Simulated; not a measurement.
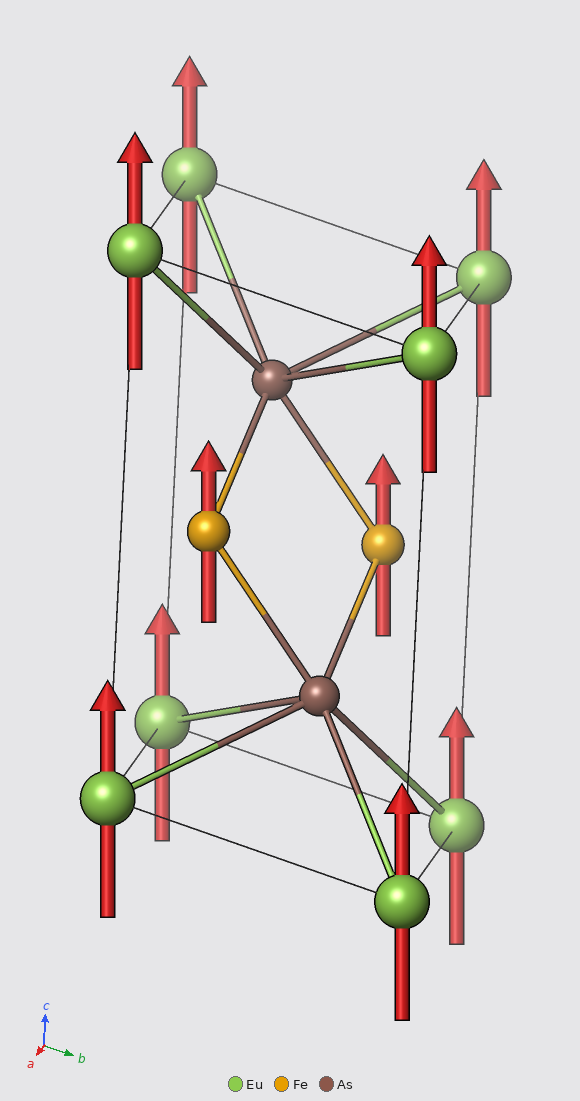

Ball-and-stick drawing of the structure, looking slightly off an axis. The parallelepiped is the cell (the run's own, in a reduced setting). Arrows are the site magnetic moments above 0.25 μB (those induced on non-metal atoms are left out); longer means larger, and red and blue are up and down (without spin-orbit coupling the axis itself is arbitrary).

This is the state reached for EuFe2As2. Run with DFT r2SCAN, scalar-relativistic, plane waves, PAW and these settings: wavefunction cutoff 500 eV, k-points about 0.21 Å⁻¹ apart, Gaussian smearing of 0.05 eV, collinear spins.

Which kind of magnetic order is this?

Answer. Ferromagnetic (within this cell). Site moments: 1 Eu +6.8 μB and 2 Fe +2.9 μB. The net spin moment of the whole cell is 12.7 μB.

The structure was taken from a structure as deposited in the Crystallography Open Database. It was relaxed at fixed volume with DFT r2SCAN, scalar-relativistic, plane waves, PAW.

The r2SCAN fixed-volume relaxation behind this (5 atoms in its input) took 4.6 min on 4 threads of Arm Neoverse V1, with a peak memory of 1.8 GiB. The host was shared, and the program was a development build.
